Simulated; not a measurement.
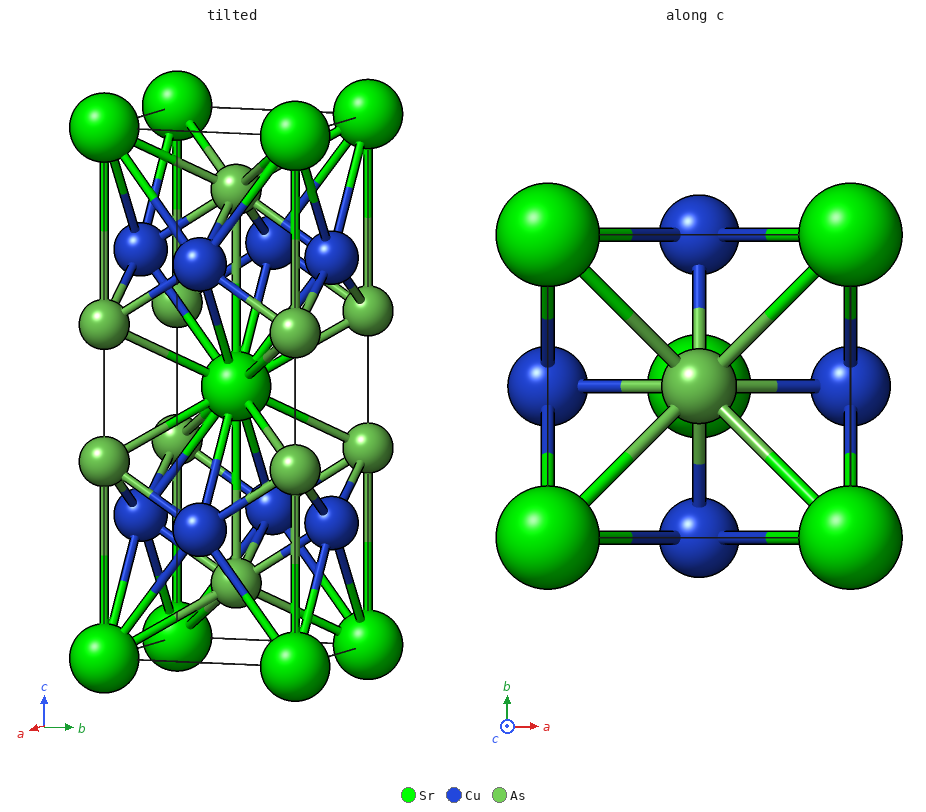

A ball-and-stick picture of a crystal structure, seen slightly off an axis and along the c axis. The conventional unit cell is outlined; an atom on or near a face, edge or corner is repeated at each equivalent position.

SrCu2As2, ThCr₂Si₂ type, space group I4/mmm (No. 139), a = 4.205 Å, b = 4.205 Å, c = 10.995 Å, α = 90.00°, β = 90.00°, γ = 90.00°. Its origin is a structure listed in the Materials Project. Earlier steps of the study may have refined or changed the cell and positions. A calculation with the program used it as input.

This one geometry was computed with an electronic-structure code (DFT, plane waves, PAW) at three levels of theory: PBE, LDA and r2SCAN.

**Which level gives the highest pressure at this volume, and what does that say about its equilibrium volume?**

Highest: PBE (0.0 GPa), which points to the largest equilibrium volume. Lowest, with the smallest volume: LDA (-6.6 GPa). Levels within 0.5 GPa of each other can't be told apart.

**How does the band gap change with the level of theory?**

All levels give a metal.

**Collect the results in a table.**

| level | cutoff (eV) | k-mesh of the run's cell | gap (eV) | pressure (GPa) |
| --- | --- | --- | --- | --- |
| PBE | 420 | 12×12×12 | metal | 0.0 |
| LDA | 420 | 12×12×12 | metal | -6.6 |
| r2SCAN | 500 | 12×12×12 | metal | -1.9 |

Gaps are taken on the k-mesh, the band path or extra points of each run.

Wall time of the runs with 5 atoms in the input: LDA single point, 1.7 min; PBE single point, 1.8 min; r2SCAN single point, 3.2 min. They ran on 2 threads of Arm Neoverse V2. Launch command: `dft run input.yaml --threads 2 --pin off --max-ram 5120MiB --backend cpu --events-out ev --progress --plain --runs-dir out`. This isn't a like-for-like benchmark. The hosts were shared, so the times are rough. The program was a development build.
